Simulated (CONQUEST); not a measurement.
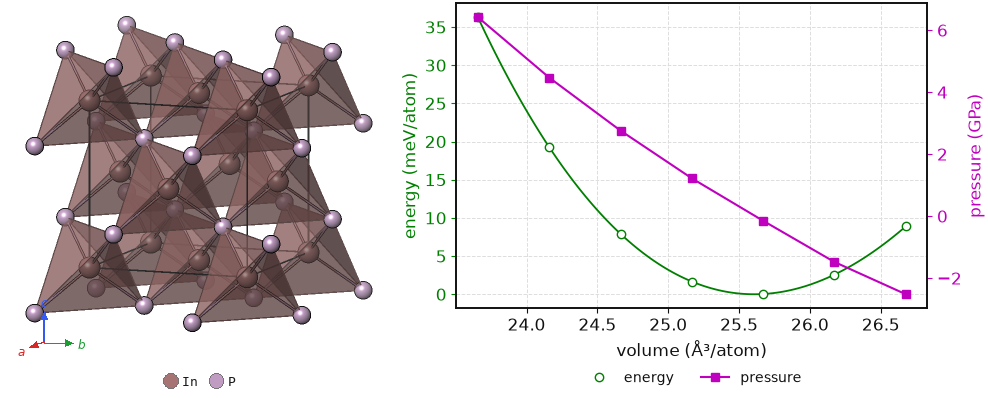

Energy and pressure against volume for InP, space group F-43m (No. 216). The conventional cell is drawn beside the plot.

A third-order Birch–Murnaghan fit gives V0 = 25.61 Å³/atom, B0 = 68.4 GPa and B′ = 4.1. The energy is 36.29 meV/atom at volume 23.66 Å³/atom and 8.89 meV/atom at 26.68 Å³/atom; the lowest computed point is at volume 25.67 Å³/atom (0.03 meV/atom). The pressure falls from 6.42 GPa at volume 23.66 Å³/atom to −2.52 GPa at 26.68 Å³/atom, and changes sign near 25.61 Å³/atom.

Computed with CONQUEST 1.3: DFT in numerical atomic orbitals with pseudopotentials, no spin polarisation; energies at scaled volumes of the given cell, shape and fractions fixed, counted from the fit's minimum, third-order Birch-Murnaghan fit. Level: PBEsol.

- k mesh: 7×7×5
- occupations: Fermi–Dirac
- smearing width: 0.05 eV
- potentials: PseudoDojo NC PBEsol
- program settings: basis DZP, grid points 40,40,60

Structure:
```yaml
crystal:
  lattice:
    - [4.14435, 0.00000, 0.00000]
    - [0.00000, 4.14435, 0.00000]
    - [0.00000, 0.00000, 5.86100]
  atoms:
    - { symbol: In, position: [0.00000, 0.00000, 0.00000] }
    - { symbol: In, position: [0.50000, 0.50000, 0.50000] }
    - { symbol: P, position: [0.00000, 0.50000, 0.25000] }
    - { symbol: P, position: [0.50000, 0.00000, 0.75000] }
```

Cost: the PBEsol equation of state behind this took 5.7 min of wall time on one thread of Intel Xeon Platinum 8488C (Sapphire Rapids). The host was shared, so the time is rough.
